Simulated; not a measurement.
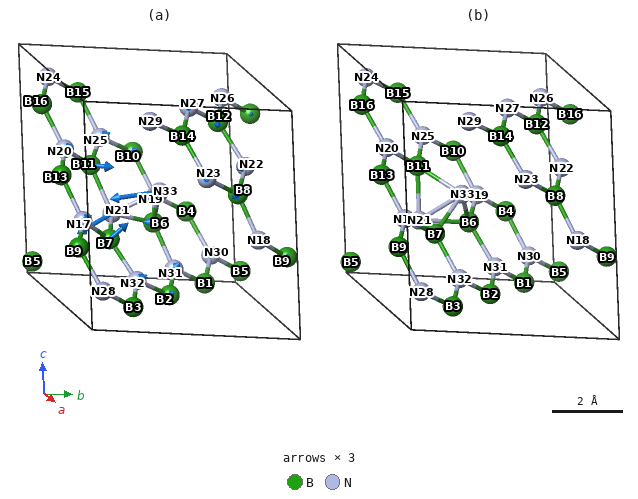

The structure of a defect cell of composition B₁₆N₁₇ (cell charge −1) before (left) and after (right) a relaxation, at one scale. The blue arrows give the displacements, 3 times their true length.

The picture is a ball-and-stick view of the cell of the calculation (origin shifted), seen slightly off an axis.

Case: N interstitial, charge -1, atoms relaxed at the host's cell.

Level of theory: DFT PBE+D3(BJ), scalar-relativistic, plane waves, PAW. (plane-wave cutoff 420 eV; k-point mesh 2 × 2 × 2; occupations gaussian; smearing width 0.01 eV; mesh shifted by (0.5, 0.5, 0.5); no spin polarisation; atoms relaxed in a fixed cell; force threshold 0.025 eV/Å; at most 45 steps)

Describe what moved and what it gained.

The atom that moves furthest is N33 (0.51 Å roughly along [0 −3 −1]). By element the largest moves are N 0.51 Å, B 0.25 Å. The lattice vectors keep their values. Some distances before and after: B7–N33 2.206 → 1.585 Å, B11–N33 2.173 → 1.585 Å, B7–N21 1.501 → 1.587 Å, B12–N22 1.517 → 1.445 Å. Among the angles between lasting bonds that change: B7–N21–N33 92.6° → 59.8°, B11–N21–N33 89.9° → 59.8°, B6–N21–B7 117.5° → 96.9°. After 6 accepted moves (7 points after the start) the energy has fallen by 1.715 eV per cell of the calculation. The largest force component goes from 2.3 to 0.025 eV/Å. 1 step only repeated the SCF at the same geometry. Cost: 40 s on 4 threads of Arm Neoverse V2, on a shared host, peak memory 0.8 GiB.

Limits of the set-up: the periodic images lie only 6.7 Å apart, so the values are limited by the cell's size; the cell is charged, on a uniform background, and energies carry no finite-size correction.
